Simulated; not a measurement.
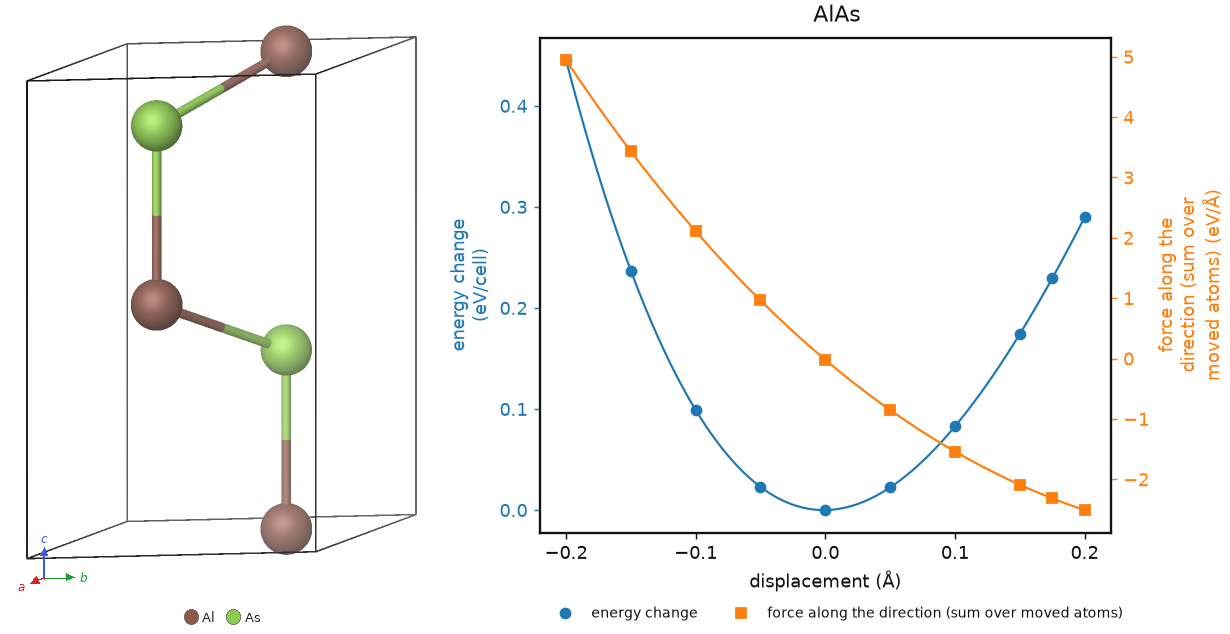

**Figure.** Energy change and force along the direction (sum over moved atoms) against displacement for AlAs, space group P6_3mc (No. 186). The cell is drawn beside the plot.

The energy rises on both sides of the starting structure, which is therefore the lowest of these points. The energy change is 0.4453 eV/cell at displacement −0.200 Å and 0.2896 eV/cell at 0.200 Å; the lowest computed point is at displacement 0.000 Å (0.0000 eV/cell), in a single well. The force along the direction (sum over moved atoms) falls from 4.95 eV/Å at displacement −0.200 Å to −2.51 eV/Å at 0.200 Å, and changes sign near −0.001 Å. The harmonic force constant k (E = k x²/2 near the start) is 18.1 eV/Å².

Method: all atoms of one element of a crystal moved along a line, all else fixed, by plane-wave density functional theory with PAW datasets, free energies less that of the undisturbed cell; scalar-relativistic. Level: PBE, no spin polarisation.

wave cutoff 420 eV; k mesh 9×9×4; occupations Gaussian; smearing width 0.05 eV; k shift (0, 0, 0) (mesh steps); start as given; moved element As; direction (0, 0, 1) (Cartesian unit vector).

Structure:
```yaml
crystal:
  lattice:
    - [4.00239, 0.00000, 0.00000]
    - [-2.00120, 3.46617, 0.00000]
    - [0.00000, 0.00000, 6.57780]
  atoms:
    - { symbol: Al, position: [0.33333, 0.66667, 0.00068] }
    - { symbol: Al, position: [0.66667, 0.33333, 0.50068] }
    - { symbol: As, position: [0.33333, 0.66667, 0.37532] }
    - { symbol: As, position: [0.66667, 0.33333, 0.87532] }
```

Limits of the calculation: odd k mesh can miss points on the zone edge; reference crystal is not relaxed.

Run times: 10 of the runs behind this (PBE single point; inputs of 4 atoms) took 4.5 to 5 s of wall time each (median 4.7 s), on one thread (processor not recorded). The program was a development build.
